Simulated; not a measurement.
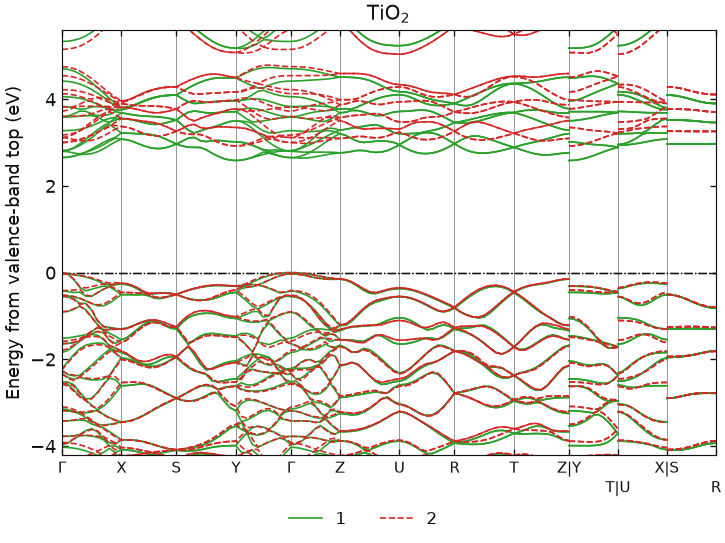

Band structures of TiO2, space group Pbcn (No. 60), 12 atoms in the cell (a = 4.55 Å, b = 5.52 Å, c = 4.91 Å, α = 90.00°, β = 90.00°, γ = 90.00°), by two methods on the same cell. Each is counted from its own valence-band top.

### Which curve is which? The methods: PBE+U (3 eV), PBEsol.

1 is PBEsol; 2 is PBE+U (3 eV). PBEsol gives a gap of 2.58 eV along the path and PBE+U (3 eV) gives a gap of 2.92 eV along the path.

Settings. PBEsol: built-in PAW, no spin polarisation, no spin-orbit coupling, 6×5×6 k mesh, 420 eV cutoff, Fermi-Dirac smearing of 0.05 eV. PBE+U (3 eV): Ti d U = 3 eV, built-in PAW, no spin polarisation, no spin-orbit coupling, 6×5×6 k mesh, 420 eV cutoff, Fermi-Dirac smearing of 0.05 eV.

In reduced coordinates of the cell that was run, X is (−0.5, 0, 0), S is (−0.5, 0, −0.5), Y is (0, 0, −0.5), Z is (0, −0.5, 0), U is (−0.5, −0.5, 0), R is (−0.5, −0.5, −0.5) and T is (0, −0.5, −0.5). The cell is at 7 GPa in PBE+U (3 eV) and −3 GPa in PBEsol. The usual form of TiO2 is rutile or anatase. PBEsol: the PAW data sets were made with another functional. LDA, GGA and most meta-GGA functionals understate gaps.

Wall-clock times with 12 atoms in the input: PBEsol band structure, 17 s on 4 threads of Arm Neoverse V1; PBE+U band structure, 22 s on 4 threads of Arm Neoverse V2. The times give a sense of scale, and aren't a controlled comparison. The hosts were shared with other jobs. The program was a development build.
